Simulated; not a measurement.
**C6H: single-point calculation**

- system: C6H (slab, 14 atoms in the cell)
- method: DFT LDA, scalar-relativistic, plane waves, PAW, PAW set soft_1, no spin polarisation

The structure derives from a Materials Project entry. Figures and captions count atoms from 1; the log counts them from 0 in places.

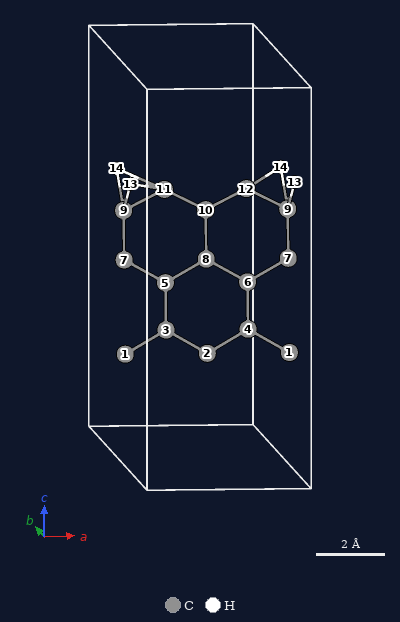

*The structure (ball-and-stick view of the cell of the calculation, with the vacuum cut short, seen slightly off an axis; atoms are numbered from 1 in the order of the input).*

### The input
```yaml
crystal:
  lattice:
    - [4.8889075235, 0.0, 0.0]
    - [-1.2222268809, 8.7842777898, 0.0]
    - [0.0, 0.0, 22.747299925]
  atoms:
    - { symbol: C, position: [0.0193593843, 0.077437537, 0.1758450459] }
    - { symbol: C, position: [0.5193593842, 0.077437537, 0.1758450459] }
    - { symbol: C, position: [0.2741992303, 0.0967969212, 0.2059521363] }
    - { symbol: C, position: [0.7741992303, 0.0967969212, 0.2059521363] }
    - { symbol: C, position: [0.2838789224, 0.1355156897, 0.2661663168] }
    - { symbol: C, position: [0.7838789224, 0.1355156897, 0.2661663168] }
    - { symbol: C, position: [0.0386178296, 0.1544718076, 0.2954947895] }
    - { symbol: C, position: [0.5386178296, 0.1544718076, 0.2954947895] }
    - { symbol: C, position: [0.0488209147, 0.1952857701, 0.3583563417] }
    - { symbol: C, position: [0.5488209147, 0.1952857701, 0.3583563417] }
    - { symbol: C, position: [0.303107991, 0.212432538, 0.3845423393] }
    - { symbol: C, position: [0.803107991, 0.212432538, 0.3845423393] }
    - { symbol: H, position: [0.0488209147, 0.069283663, 0.4043249069] }
    - { symbol: H, position: [0.0488209147, 0.3212878772, 0.4043249069] }
basis:
  ecutwfc: 420
kpoints:
  mp_grid: { grid: [6, 3, 1] }
hamiltonian:
  xc: lda
  pseudopotentials: { kind: paw, paw: { folder: soft_1 } }
scf:
  occupations: { method: gaussian, width: 0.1 }
output:
  forces: true
  eigenvalues: true
  write_density: true
  write_potential: true
  elf: true
  volumetric_format: npy
efield:
  axis: 3
  dipole_correction: true
  ramp_width: 0.04
```

Hardware: 1 thread of Arm Neoverse N1, 98 GiB of memory available, shared host.

Command:
```bash
dft run input.yaml --threads 1 --pin off --max-ram 3072MiB --backend cpu --events-out ev --progress --plain --runs-dir out
```

### The program's output
```
Warning: [file] the record states the generating functional pbe (its physics header spells it `PBE`), which answers neither for hamiltonian.xc's functional nor for the lda family's — results may be inconsistent (PPs are generated against a specific XC)
Warning: [file] the record states the generating functional pbe (its physics header spells it `PBE`), which answers neither for hamiltonian.xc's functional nor for the lda family's — results may be inconsistent (PPs are generated against a specific XC)
Engine: dft, aarch64-unknown-linux-gnu
Pseudopotentials: kind: paw
Pseudopotential: C, paw, valence charge 4, recommended cutoff 420 eV (normal), [file]
Pseudopotential: H, paw, valence charge 1, recommended cutoff 420 eV (normal), [file]
Functional definition: SPW92
  exchange = slater_x
  correlation = pw_c
Crystal: 14 atoms, lattice volume = 976.895 Å³
Basis set: ecut = 420 eV, 19053 PW (Γ)
Bands: 39, of which v1, the nominal top of the filled ones, is band 25 counted from 1 (24 counted from 0)
Symmetry: 1 space group operations
Space group: P1 (ITA 1), of the structure as read, at distance tolerance 9.9e-5 Å
k-points: 10 of 18 (time reversal used)
Non-local potential: C, projectors of the file, l = 0: 2, l = 1: 2, l = 2: 1
Non-local potential: H, projectors of the file, l = 0: 2, l = 1: 1
PAW form: soft (Blöchl's): semilocal exchange-correlation on the pseudo side does not see the compensation charge
PAW frozen core: C, regenerated for the run's functional, and the local potential with it (the file was generated under x = pbe(κ = 0.804, μ = 0.2195149727645171), c = pbe(β = 0.06672455060314922))
PAW one-centre angular grid: C, 110 points (default); XC on 64 Gauss nodes
PAW one-centre angular grid: H, 110 points (default); XC on 64 Gauss nodes
Initial density: superposition of atomic densities (neutral atoms: chi_scale 0, normalization atom)
Initial wavefunctions: pseudopotential atomic-orbital guess
Functional: x = slater, c = lda
SCF iter   1: F=—  HF=-2939.848468 eV  |F-HF|=—  |Δ(HF+E_count)|=         —  Δρ=4.71e-2  dr2=2.33e1  ethr=3.10e-3  p=0.000 e·Å  D=5.49e-7 V/Å  ΔV_dip=-0.00 eV  dr2_dipole=3.60e-1  V_vac-E_F(+/−)=8.83/8.83 eV  ⟨swp⟩=9.6  Hψ=2340  notcnv=0  defer=37
efield: sawtooth ramp at fractional position 0.7701 (placed from the atoms, in the widest stretch of the axis that holds none; the zero of the levels goes with the place), width 0.0400; the density the first Hamiltonian is built on has a dipole p = 0.000 e·Å; the dipole correction subtracts the counter field D = 5.49e-7 V/Å, which shifts the + side's vacuum level by -0.00 eV against the − side's; the planar-averaged density in the ramp window peaks in size at 8.5e-7 e/Å³
preconditioner: auto → LDOS  [metal: Δε(μ)=0.016 eV  Ē_g=13.366 eV  σ=0.100 eV  W_gap=0.09  n_scr=86 (ndim 8)  ℏωp=8.0 eV  f_vac=0.784  D(μ)=13.97/eV (n_scr^D=72)  β→1.0]
SCF iter   2: F=—  HF=-2931.384233 eV  |F-HF|=—  |Δ(HF+E_count)|=    8.46e0  Δρ=1.96e-2  dr2=4.39e0  ethr=3.10e-3  p=0.554 e·Å  D=1.03e-1 V/Å  ΔV_dip=-2.33 eV  dr2_dipole=4.84e-5  V_vac-E_F(+/−)=5.20/7.54 eV  ⟨swp⟩=4.2  Hψ=1027  notcnv=0  defer=82
SCF iter   3: F=—  HF=-2930.868231 eV  |F-HF|=—  |Δ(HF+E_count)|=   5.16e-1  Δρ=7.08e-3  dr2=1.12e0  ethr=3.10e-3  p=0.322 e·Å  D=5.97e-2 V/Å  ΔV_dip=-1.36 eV  dr2_dipole=6.12e-3  V_vac-E_F(+/−)=5.89/7.25 eV  ⟨swp⟩=2.5  Hψ=736  notcnv=0  defer=85
SCF iter   4: F=—  HF=-2930.755524 eV  |F-HF|=—  |Δ(HF+E_count)|=   1.13e-1  Δρ=6.13e-3  dr2=7.05e-1  ethr=2.24e-3  p=0.243 e·Å  D=4.50e-2 V/Å  ΔV_dip=-1.02 eV  dr2_dipole=5.57e-2  V_vac-E_F(+/−)=5.69/6.72 eV  ⟨swp⟩=3.0  Hψ=564  notcnv=0  defer=85
SCF iter   5: F=—  HF=-2930.690120 eV  |F-HF|=—  |Δ(HF+E_count)|=   6.54e-2  Δρ=3.38e-3  dr2=2.03e-1  ethr=1.41e-3  p=0.194 e·Å  D=3.60e-2 V/Å  ΔV_dip=-0.82 eV  dr2_dipole=2.98e-3  V_vac-E_F(+/−)=5.68/6.50 eV  ⟨swp⟩=1.0  Hψ=470  notcnv=0  defer=85
SCF iter   6: F=—  HF=-2930.657596 eV  |F-HF|=—  |Δ(HF+E_count)|=   3.25e-2  Δρ=2.18e-3  dr2=8.80e-2  ethr=4.06e-4  p=0.112 e·Å  D=2.08e-2 V/Å  ΔV_dip=-0.47 eV  dr2_dipole=7.36e-3  V_vac-E_F(+/−)=5.66/6.14 eV  ⟨swp⟩=2.7  Hψ=501  notcnv=0  defer=85
SCF iter   7: F=—  HF=-2930.652374 eV  |F-HF|=—  |Δ(HF+E_count)|=   5.22e-3  Δρ=9.61e-4  dr2=1.94e-2  ethr=1.76e-4  p=0.103 e·Å  D=1.91e-2 V/Å  ΔV_dip=-0.43 eV  dr2_dipole=1.87e-3  V_vac-E_F(+/−)=5.67/6.11 eV  ⟨swp⟩=1.0  Hψ=304  notcnv=0  defer=85
SCF iter   8: F=—  HF=-2930.652517 eV  |F-HF|=—  |Δ(HF+E_count)|=   1.43e-4  Δρ=6.81e-4  dr2=9.90e-3  ethr=3.87e-5  p=0.112 e·Å  D=2.07e-2 V/Å  ΔV_dip=-0.47 eV  dr2_dipole=1.03e-3  V_vac-E_F(+/−)=5.68/6.15 eV  ⟨swp⟩=1.0  Hψ=336  notcnv=0  defer=85
SCF iter   9: F=—  HF=-2930.652260 eV  |F-HF|=—  |Δ(HF+E_count)|=   2.57e-4  Δρ=1.19e-4  dr2=1.45e-4  ethr=1.98e-5  p=0.119 e·Å  D=2.20e-2 V/Å  ΔV_dip=-0.50 eV  dr2_dipole=4.37e-6  V_vac-E_F(+/−)=5.69/6.19 eV  ⟨swp⟩=1.5  Hψ=319  notcnv=0  defer=85
SCF iter  10: F=—  HF=-2930.652317 eV  |F-HF|=—  |Δ(HF+E_count)|=   5.72e-5  Δρ=4.80e-5  dr2=5.46e-5  ethr=2.90e-7  p=0.121 e·Å  D=2.24e-2 V/Å  ΔV_dip=-0.51 eV  dr2_dipole=1.01e-5  V_vac-E_F(+/−)=5.69/6.20 eV  ⟨swp⟩=2.0  Hψ=516  notcnv=0  defer=85
SCF iter  11: F=—  HF=-2930.652326 eV  |F-HF|=—  |Δ(HF+E_count)|=   9.02e-6  Δρ=2.65e-5  dr2=6.82e-6  ethr=1.09e-7  p=0.122 e·Å  D=2.26e-2 V/Å  ΔV_dip=-0.51 eV  dr2_dipole=3.46e-7  V_vac-E_F(+/−)=5.69/6.20 eV  ⟨swp⟩=2.2  Hψ=593  notcnv=0  defer=86
SCF iter  12: F=—  HF=-2930.652332 eV  |F-HF|=—  |Δ(HF+E_count)|=   6.37e-6  Δρ=1.04e-5  dr2=1.66e-6  ethr=1.36e-8  p=0.123 e·Å  D=2.28e-2 V/Å  ΔV_dip=-0.52 eV  dr2_dipole=8.43e-8  V_vac-E_F(+/−)=5.69/6.21 eV  ⟨swp⟩=2.6  Hψ=574  notcnv=0  defer=86
SCF iter  13: F=—  HF=-2930.652334 eV  |F-HF|=—  |Δ(HF+E_count)|=   1.90e-6  Δρ=3.26e-6  dr2=1.24e-7  ethr=3.32e-9  p=0.123 e·Å  D=2.28e-2 V/Å  ΔV_dip=-0.52 eV  dr2_dipole=7.46e-10  V_vac-E_F(+/−)=5.69/6.21 eV  ⟨swp⟩=1.4  Hψ=310  notcnv=0  defer=86
SCF iter  14: F=-2930.652335 eV  HF=-2930.652335 eV  |F-HF|=7.52e-8  |Δ(HF+E_count)|=   4.93e-7  Δρ=1.22e-6  dr2=1.63e-8  ethr=2.00e-10  p=0.123 e·Å  D=2.28e-2 V/Å  ΔV_dip=-0.52 eV  dr2_dipole=3.93e-11  V_vac-E_F(+/−)=5.69/6.21 eV  ⟨swp⟩=32.0  Hψ=4509  notcnv=0
SCF 1 converged in 14 iterations: F = -2930.652335 eV  dr2 = 1.63e-8
  greatest PAW one-centre occupation: 0.695 electrons in one spin orbital (limit 2), on the C atom at site 8 (counted from 0), in its partial waves of l = 0
```

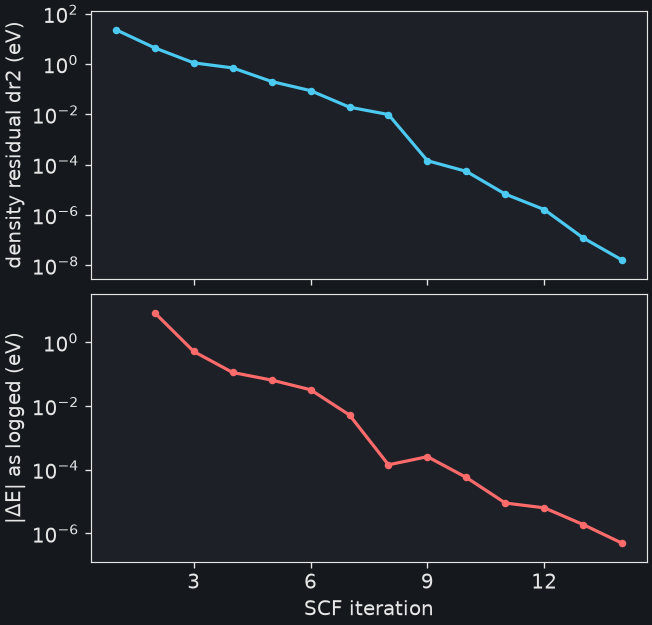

*Convergence of the self-consistent field: density residual dr2 and size of the energy change against the SCF iteration.*

The residual falls at every step.

```
WARN: The output density's exchange-correlation potential varies sharply where the density is thin. Do not read a vacuum level from v_tot or v_xc, or from such a field of the output density. On a cell that repeats whose density bears no net charge and no dipole along the vacuum's axis use v_es (v_loc + v_h of the components); under efield.dipole_correction with no amplitude use v_es + v_field, which holds any external_charges[].barrier, or the levels of the report's work_function block, which leave it out; under a non-zero efield.amplitude the vacuum is tilted and has no level; on a cell that repeats and bears such a dipole with no correction it is tilted too, and efield.dipole_correction with no amplitude gives each side of its ramp a level where efield: is served; in a cell that repeats whose density bears a net charge (total_charge, or a fill off its count) it is curved and has none; of a slab under crystal.periodic whose density bears no net charge use v_es, which has a level on each side, short of where the two are joined; of another it falls or rises all the way out and has none; of a slab beside external_charges read slab_vacuum_level instead, which it has where they leave it neutral. The grid or the basis barely resolves most such structure, and the values can differ between equally converged runs; as a rule a tighter scf.convergence.dr2_threshold does not remove it. Where the density itself ripples (under the LDA too) a higher basis.ecutwfc lessens it. The files hold the spikes' plane waves up to the density's cutoff. Files: v_tot_of_output_density and the like, and their columns of v_z.tsv (output.write_potential); v_xc_of_output_density and the like, and their columns of v_comp_z.tsv (output.write_potential_components). Measured: with its Gaussian average of σ = 0.25 Å subtracted twice, the exchange-correlation potential is over 0.1 eV at 943 of the grid points where the equally averaged density (valence and model cores) is under 1e-3 e/Å³, and 0.326 eV at the most among them, at an averaged density of 3.3e-5 e/Å³. The input density's (outcome.potential() and, of a run that writes arrays, v_tot and v_xc) is over 0.1 eV, so measured, at 968 points of its own thin density, 0.325 eV at the most. See output.write_potential in the manual, Limitations
SCF converged after 14 iterations
Free energy (F): -2930.652335 eV
Harris-Foulkes:  -2930.652335 eV  (|F-HF|=7.52e-8)
Internal energy: -2930.598655 eV  (E = F + TS)
E sigma→0 (E₀):  -2930.625495 eV
Entropy (-TS):   -0.053679 eV (-3.834 meV/atom)
Fermi energy:    -4.416295 eV
Dipole field:    D = 0.022814 V/Å  (p = 0.123163 e·Å, saw-weighted, corrected)
Work function:   Φ+ = 5.6871 eV   Φ− = 6.2061 eV
Levels:          The Fermi level and band energies are counted from a zero that moves with the ramp; work functions are not
--- Per-component energies (eV) ---
  E_band       = -622.073425
  E_kinetic    = 1073.124422
  E_local      = -16809.337073  (includes V_loc(G=0)·N_el)
  E_nonlocal   = 300.706447
  E_hartree    = 7809.266935
  E_xc         = -566.896491
  E_vxc        = -701.507661  (∫ρ·V_xc dr)
  E_paw        = -1111.121643  (= ΣΔE_a)
  E_vpaw       = -103.699872  (= ΣTr[D̂ρ^β])
  E_aug_tail   = -0.001103  (compensation charges beyond the density's cutoff)
  E_efield     = 0.001405  (sawtooth field / dipole correction)
  E_vefield    = 0.109061  (∫n·V_field dr)
  E_ewald      = 6372.904456
  E_core_change = 0.753990  (= ΣΔE_core)
  E_smearing   = -0.053679  (= −TS)
  E_closure    = -0.000000  (closes the sum)
  Σ components = -2930.652335   (vs F -2930.652335, Δ=0.00e0)
--- Forces (eV/Å), atoms counted from 1 ---
  atom   1  C      0.09880035     0.56355236     2.22799910
  atom   2  C     -0.04817850     0.56954263     2.13083593
  atom   3  C     -0.01230131    -0.84827691    -3.58214560
  atom   4  C     -0.03909743    -1.05467340    -3.79648120
  atom   5  C     -0.06251523     0.29152368     1.32439925
  atom   6  C      0.11829476     0.42487268     1.39931747
  atom   7  C      0.02169246    -0.02806686    -0.44277902
  atom   8  C     -0.06036482     0.02094414     0.45761527
  atom   9  C     -0.01105222    -3.27727210    -5.09389242
  atom  10  C      0.29983793    -0.32082774    -1.35125695
  atom  11  C     -0.27025045    -0.32545928     2.81146755
  atom  12  C      0.82927680     2.76983886     2.42983955
  atom  13  H      1.35894845     1.93283487    -0.10294717
  atom  14  H     -2.22309030    -0.71832171     1.58851506
  max |Σ_I F_I| component: 4.87e-4 eV/Å
--- Band table (eV; the first three rows and the last of 10) ---
  k-point 0: bands = ["-23.2113", "-21.7688", "-19.4240", "-18.9064", "-18.7803", "-17.3712", "-17.3435", "-15.5565", "-15.2327", "-14.8013", "-12.2498", "-11.8378", "-11.6937", "-10.7573", "-10.5700", "-10.4371", "-9.3243", "-8.0622", "-7.7376", "-6.8860", "-6.6726", "-5.7701", "-5.1024", "-4.6927", "-4.5282", "-4.2183", "-3.9003", "-3.3634", "-1.7030", "-1.6204", "-1.2409", "0.0853", "0.4454", "0.9617", "1.3920", "1.8251", "1.9026", "2.0194", "2.3958"]
  k-point 1: bands = ["-23.2113", "-21.7688", "-19.4240", "-18.9064", "-18.7803", "-17.3712", "-17.3434", "-15.5565", "-15.2327", "-14.8013", "-12.2499", "-11.8378", "-11.6936", "-10.7574", "-10.5700", "-10.4371", "-9.3243", "-8.0622", "-7.7376", "-6.8860", "-6.6726", "-5.7690", "-5.1022", "-4.6926", "-4.5279", "-4.2174", "-3.9000", "-3.3633", "-1.6841", "-1.6145", "-1.2222", "0.1048", "0.4882", "1.1009", "1.2881", "1.5425", "1.8791", "2.0952", "2.1739"]
  k-point 2: bands = ["-23.0926", "-21.6703", "-20.1673", "-19.2454", "-18.6266", "-17.2694", "-16.5393", "-15.9879", "-14.8689", "-13.9791", "-12.4990", "-12.0864", "-11.2480", "-10.9807", "-10.6522", "-10.4159", "-9.8139", "-8.2358", "-8.1732", "-7.6227", "-6.7583", "-5.7092", "-5.0940", "-4.5921", "-4.4852", "-4.2440", "-3.7696", "-3.0872", "-1.6679", "-1.2679", "-0.3847", "0.2273", "0.4590", "1.1232", "1.5333", "1.9852", "2.0362", "2.1645", "2.4993"]
  k-point 9: bands = ["-22.3145", "-21.9563", "-20.9487", "-20.2786", "-18.4114", "-17.9554", "-14.6312", "-14.4254", "-13.7765", "-13.3892", "-12.7645", "-12.5190", "-11.6245", "-11.1938", "-10.9718", "-10.5782", "-10.2816", "-9.9613", "-9.3366", "-8.3094", "-6.6930", "-6.2298", "-5.5671", "-4.7094", "-4.4866", "-4.4465", "-2.4464", "-1.8030", "-1.4757", "0.1229", "0.9218", "1.0078", "1.3990", "1.8355", "2.0717", "2.4114", "2.6775", "2.7813", "2.8584"]
```

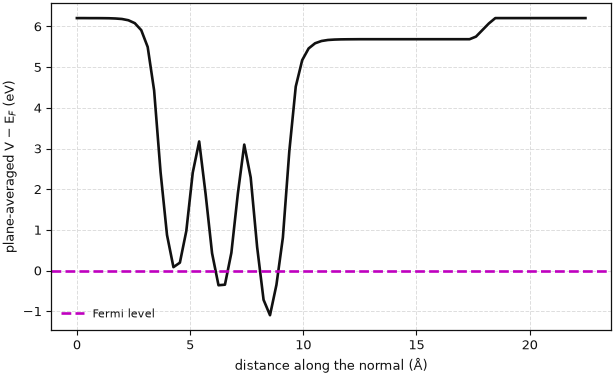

*Plane average of the electrostatic potential energy of an electron across the cell, from the Fermi level.*

The vacuum level lies 5.69 eV above the Fermi level on the upper side and 6.21 eV on the lower.

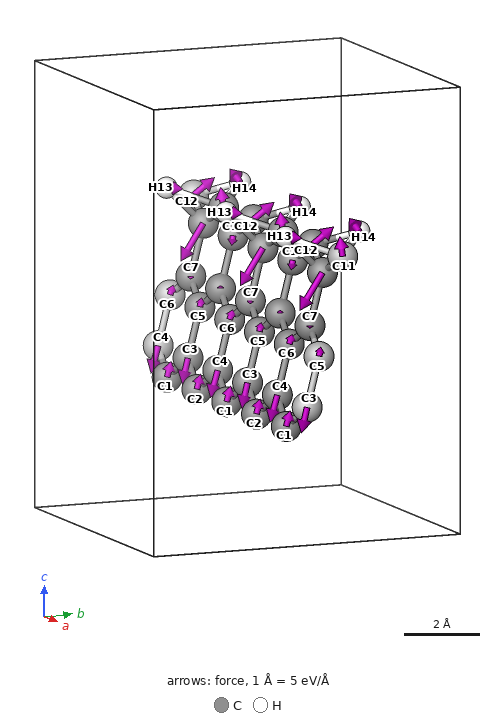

*Forces on the atoms as pink arrows (ball-and-stick view of the 2 repeat of the cell, with the vacuum cut short, seen slightly off an axis; neighbours outside the cell are drawn fainter; atoms are numbered from 1 in the order of the input).*

The largest act on C9 (6.06 eV/Å); C4 (3.94 eV/Å); C12 (3.78 eV/Å); C3 (3.68 eV/Å), among others. The geometry is not a stationary point of this energy.

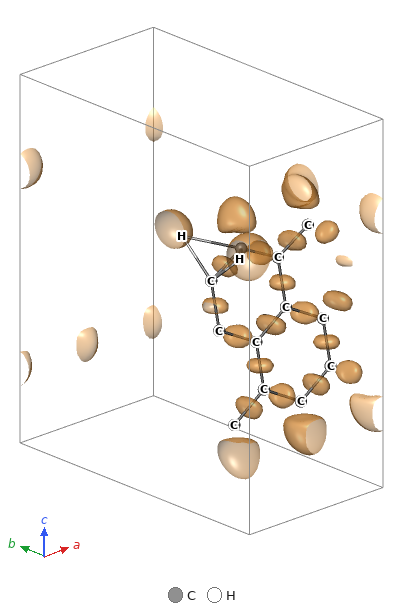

*Isosurface of the ELF at 0.85 (orange), seen at an oblique angle. Core shells and regions of very low density are left out. Sticks mark near contacts.*

Counts are for one cell; the picture repeats the cell along the surface. Along the contacts the grid gives the following. The plotted fields are those of the smooth pseudo-waves, so they aren't physical inside the PAW spheres.

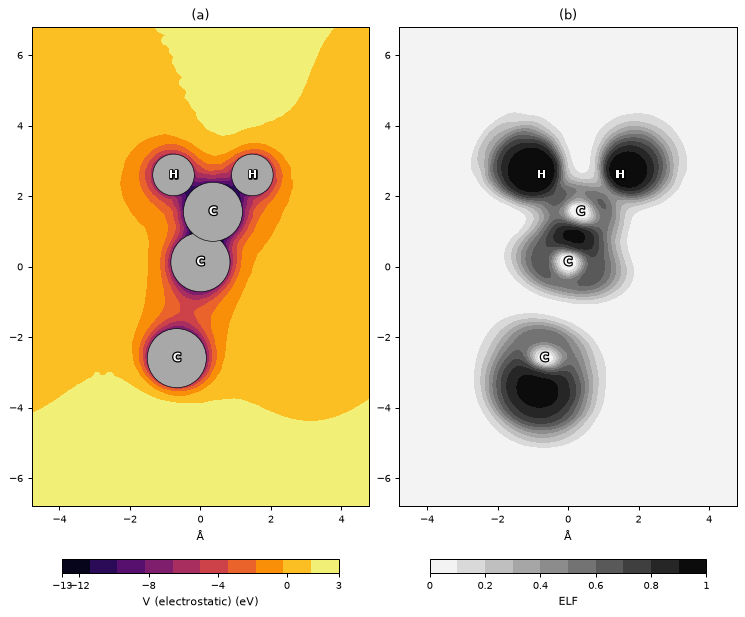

*(a) electrostatic potential energy of an electron; (b) electron localisation function on the (100) plane of the calculation cell, a cut from vacuum to vacuum. Grey discs, where drawn, cover atomic cores.*

The section cuts through C and H sites.

### Results in brief

```json
{"quantity": "outcome", "value": "converged"}
{"quantity": "electrons treated", "value": "50"}
{"quantity": "free energy", "value": "−2930.6523 eV"}
{"quantity": "work function, top face", "value": "5.69 eV"}
{"quantity": "work function, bottom face", "value": "6.21 eV"}
{"quantity": "Fermi energy", "value": "−4.416 eV"}
{"quantity": "gap on the k-point mesh", "value": "none (metallic)"}
{"quantity": "work function (upper face)", "value": "5.69 eV"}
{"quantity": "largest force (length of the vector)", "value": "6.057 eV/Å"}
{"quantity": "wall time", "value": "1.7 min"}
{"quantity": "peak memory", "value": "0.76 GiB"}
```

The program warns: the PAW datasets were made with another functional; the exchange-correlation potential is rough where the density is thin.
